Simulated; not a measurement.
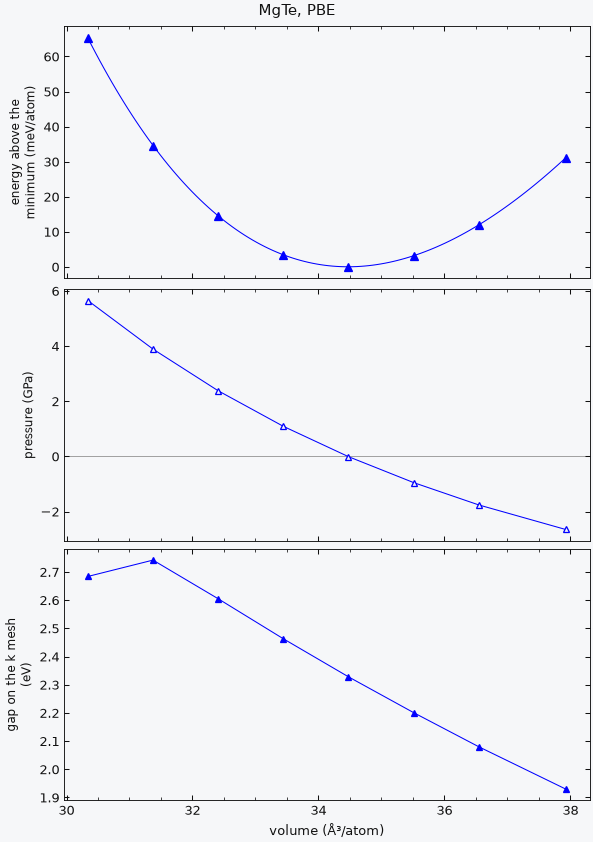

The picture above shows the energy above the minimum, pressure and gap on the k mesh against volume for MgTe, space group F-43m (No. 216).

Cell as given: a = 4.603 Å, b = 4.603 Å, c = 4.603 Å, α = 60.00°, β = 60.00°, γ = 60.00°; 2 atoms.

How it was computed, with an electronic-structure code: third-order Birch-Murnaghan fit to density functional energies at scaled volumes of the given relaxed cell, shape and atoms relaxed at each volume (as far as symmetry leaves them free); energies count from the fitted minimum; plane waves with PAW datasets, Γ-centred k mesh. Level: PBE, no spin polarisation.

wave cutoff 420 eV; k mesh 8×8×8; occupations Gaussian; smearing width 0.02 eV.

Tabulate the plotted points.

```json
{"volume (Å³/atom)": "30.339", "energy above the minimum (meV/atom)": "65.3", "pressure (GPa)": "5.65", "gap on the k mesh (eV)": "2.684"}
{"volume (Å³/atom)": "31.373", "energy above the minimum (meV/atom)": "34.6", "pressure (GPa)": "3.89", "gap on the k mesh (eV)": "2.742"}
{"volume (Å³/atom)": "32.407", "energy above the minimum (meV/atom)": "14.5", "pressure (GPa)": "2.38", "gap on the k mesh (eV)": "2.605"}
{"volume (Å³/atom)": "33.442", "energy above the minimum (meV/atom)": "3.4", "pressure (GPa)": "1.09", "gap on the k mesh (eV)": "2.463"}
{"volume (Å³/atom)": "34.476", "energy above the minimum (meV/atom)": "0.0", "pressure (GPa)": "-0.01", "gap on the k mesh (eV)": "2.328"}
{"volume (Å³/atom)": "35.510", "energy above the minimum (meV/atom)": "3.2", "pressure (GPa)": "-0.95", "gap on the k mesh (eV)": "2.201"}
{"volume (Å³/atom)": "36.544", "energy above the minimum (meV/atom)": "12.0", "pressure (GPa)": "-1.76", "gap on the k mesh (eV)": "2.080"}
{"volume (Å³/atom)": "37.923", "energy above the minimum (meV/atom)": "31.1", "pressure (GPa)": "-2.65", "gap on the k mesh (eV)": "1.930"}
```

Wall time of the runs with 2 atoms in the input, where recorded: PBE single point (7 runs), 1.6 to 2.6 s each; PBE cell relaxation, 12 s. They ran on one thread of Intel Xeon 6975P-C (Granite Rapids). Launch command: `dft run input.yaml --threads 1 --pin off --max-ram 2560MiB --backend cpu --events-out ev --progress --plain --runs-dir out`. The times give a sense of scale, and aren't a controlled comparison. The hosts were shared with other jobs. The program was a development build.
